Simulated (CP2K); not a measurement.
System: ZrSeS, space group P3m1 (No. 156).

The given structure:
```cif
data_structure
_symmetry_space_group_name_H-M 'P 1'
_symmetry_Int_Tables_number 1
_cell_length_a 3.7500
_cell_length_b 3.7500
_cell_length_c 6.2348
_cell_angle_alpha 90.000
_cell_angle_beta 90.000
_cell_angle_gamma 120.000
_cell_volume 75.93
loop_
_atom_site_label
_atom_site_type_symbol
_atom_site_fract_x
_atom_site_fract_y
_atom_site_fract_z
_atom_site_occupancy
Zr1 Zr 0.00000 0.00000 0.01251 1
Se1 Se 0.66667 0.33333 0.75338 1
S1 S 0.33333 0.66667 0.23411 1
```

How it was computed, with CP2K 2026.2: DFT in Gaussian orbitals with a plane-wave density, no spin polarisation; energies at scaled volumes of the given cell, shape and fractions fixed, counted from the fit's minimum, third-order Birch-Murnaghan fit. Level: PBE.

k mesh 8×8×5; occupations Fermi–Dirac; smearing width 0.05 eV; potentials GTH PBE with UZH TZVP basis; density cutoff 6123 eV; program settings ngrids 5, basis sets Zr TZVP-MOLOPT-PBE-GTH-q12, basis sets Se TZVP-MOLOPT-PBE-GTH-q6, basis sets S TZVP-MOLOPT-PBE-GTH-q6, cutoff ry 450 Ry.

What does the calculation give for the energy and pressure against volume? The volume takes the values 23.79, 24.30, 24.80, 25.31, 25.82, 26.32, 26.83 Å³/atom.

A third-order Birch–Murnaghan fit gives V0 = 25.61 Å³/atom, B0 = 80.8 GPa and B′ = 4.1. The energy is 36.92 meV/atom at volume 23.79 Å³/atom and 13.50 meV/atom at 26.83 Å³/atom; the lowest computed point is at volume 25.82 Å³/atom (0.41 meV/atom). The pressure falls from 6.92 GPa at volume 23.79 Å³/atom to −3.41 GPa at 26.83 Å³/atom, and changes sign near 25.62 Å³/atom.

```tsv
volume (Å³/atom)	energy (meV/atom)	pressure (GPa)
23.79	36.92	6.92
24.30	18.56	4.74
24.80	6.77	2.76
25.31	0.91	0.98
25.82	0.41	-0.64
26.32	4.76	-2.10
26.83	13.50	-3.41
```

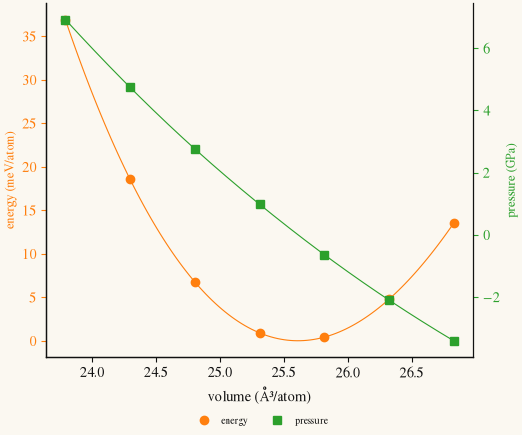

Note: the atomic fractions, and in a volume scan the shape, are frozen while scaling, which makes layered, chain and framework solids too stiff.

Timing: a run of the PBE equation of state behind this (3 atoms in its input) needed 8.5 min (wall time) on one thread of AMD EPYC 7R43 (Zen 3). The host was shared, so the time is rough.
